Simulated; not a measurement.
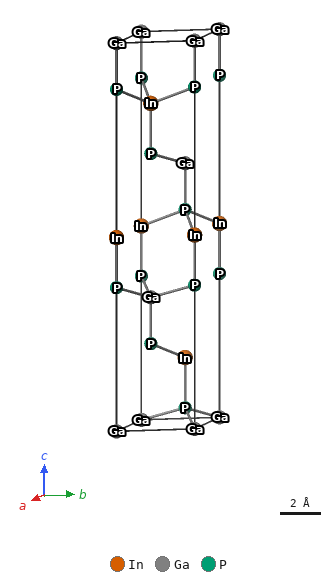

Phonons of solid InGaP2, space group R3m (No. 160), at the zone centre. The picture is a ball-and-stick view of the conventional cell (3 times the calculation's cell), seen slightly off an axis. Lengths and directions refer to the drawn axes.

These are results of DFT PBEsol, scalar-relativistic, plane waves, PAW, not measurements.

The input:
```yaml
crystal:
  lattice:
    - [1.999499944, 1.1544118309, 6.5618686733]
    - [-1.999499944, 1.1544118309, 6.5618686733]
    - [0.0, -2.3088236618, 6.5618686733]
  atoms:
    - { symbol: In, position: [0.5007126258, 0.5007126258, 0.5007126258] }
    - { symbol: Ga, position: [6.39491e-05, 6.39491e-05, 6.39491e-05] }
    - { symbol: P, position: [0.1193631401, 0.1193631401, 0.1193631401] }
    - { symbol: P, position: [0.629859285, 0.629859285, 0.629859285] }
basis:
  ecutwfc: 420
kpoints:
  mp_grid: { grid: [12, 12, 12] }
hamiltonian:
  xc: pbesol
scf:
  occupations: { method: gaussian, width: 0.05 }
output:
  eigenvalues: true
phonons:
  method: fd
  supercell: [1, 1, 1]
  amplitude: 0.02
  eigenvectors: true
  dielectric: false
```

Launched with:
```bash
dft run input.yaml --threads 2 --pin off --max-ram 5120MiB --backend cpu --events-out ev --progress --plain --runs-dir out
```

Frequencies are those without the non-analytic (LO–TO) term.

### Which optical modes does it have, at what frequencies, and is it stable there?

The calculation's cell holds 4 atoms, so there are 9 optical modes, in 6 levels. The optical modes span 3E + 3A₁. No level is unstable.

```
level  symmetry  frequency (cm⁻¹)                    activity
    1         E                62  infrared- and Raman-active
    2        A₁               194  infrared- and Raman-active
    3         E               314  infrared- and Raman-active
    4        A₁               323  infrared- and Raman-active
    5         E               325  infrared- and Raman-active
    6        A₁               352  infrared- and Raman-active
```

The displacement patterns (one member of each degenerate set):

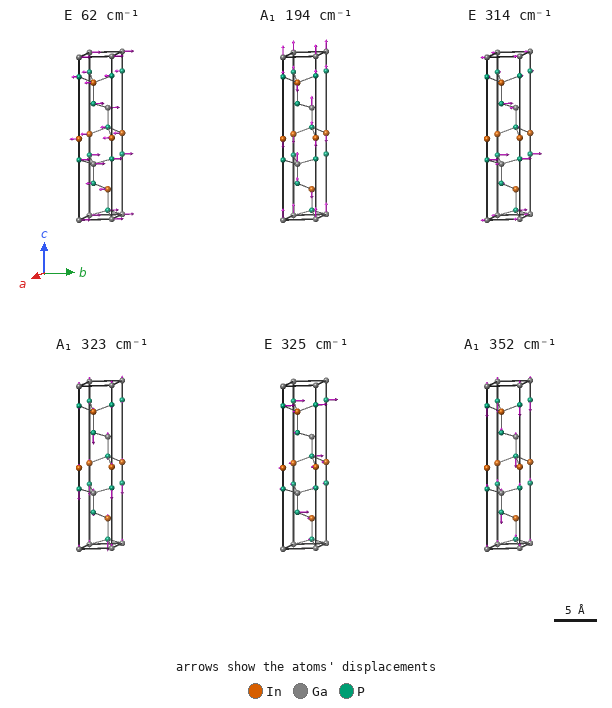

Timing: the PBEsol phonon run behind this took 2.9 min of wall time on 2 threads of Intel Xeon 6975P-C (Granite Rapids), with a peak memory of 1.2 GiB. The host was shared, and the program was a development build.
